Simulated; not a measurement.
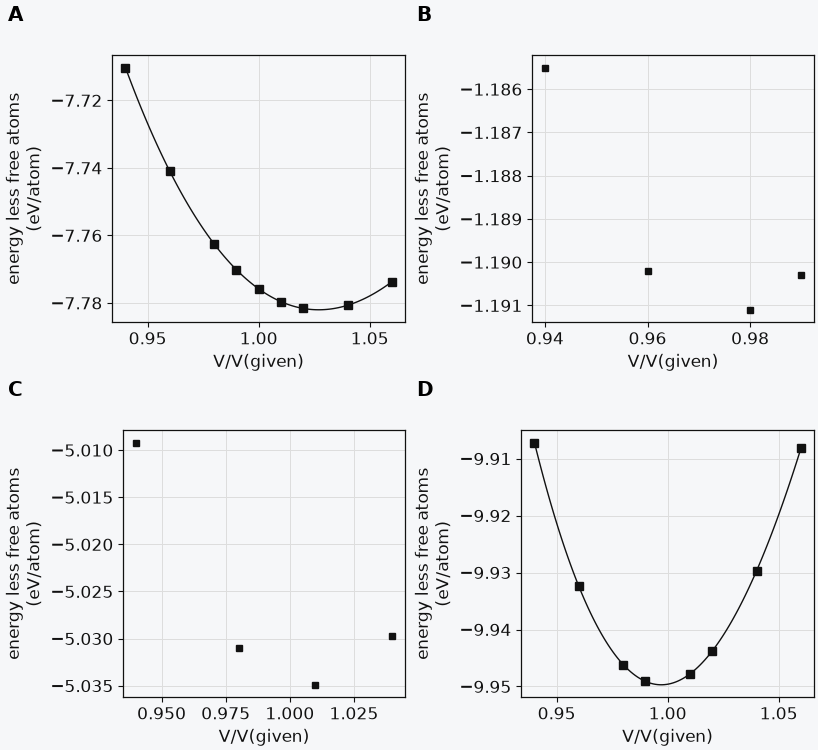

Each panel shows the energy less free atoms against V/V(given) for one of these solids: AlAs, F-43m (No. 216), 22.7 Å³/atom; Cd, P6_3/mmc (No. 194), 21.6 Å³/atom; MoS₂, R3m (No. 160), 17.7 Å³/atom; NbRh, P4/mmm (No. 123), 15.4 Å³/atom.

Computed with an electronic-structure code: periodic Kohn-Sham DFT of a crystal at fixed atoms, scaled to the stated factor times the given cell; pressure positive in compression, energy less spherical unpolarised free atoms. Level: PBEsol.

> Which panel belongs to which solid?

A is MoS₂ (energy less free atoms from −7.7816 eV/atom to −7.7103 eV/atom, V0 18.16 Å³/atom, B0 151 GPa); B is Cd (energy less free atoms from −1.1911 eV/atom to −1.1855 eV/atom); C is AlAs (energy less free atoms from −5.0349 eV/atom to −5.0092 eV/atom); D is NbRh (energy less free atoms from −9.9491 eV/atom to −9.9072 eV/atom, V0 15.34 Å³/atom, B0 243 GPa).

For Cd, limits of the calculation: the atomic fractions, and in a volume scan the shape, are frozen while scaling, which makes layered, chain and framework solids too stiff.

For MoS₂, limits of the calculation: the atomic fractions, and in a volume scan the shape, are frozen while scaling, which makes layered, chain and framework solids too stiff.

For NbRh, limits of the calculation: the atomic fractions, and in a volume scan the shape, are frozen while scaling, which makes layered, chain and framework solids too stiff.

Time and hardware: 25 timed runs behind this (inputs of 2 to 3 atoms) needed 13 s to 3.2 min of wall time each (median 37 s), on one thread of various Arm Neoverse and Intel Xeon processors. Launch command of the longest: `dft run input.yaml --threads 1 --pin off --max-ram 6144MiB --backend cpu --events-out ev --progress --plain --runs-dir out`. The hosts were shared, and the program was a development build.
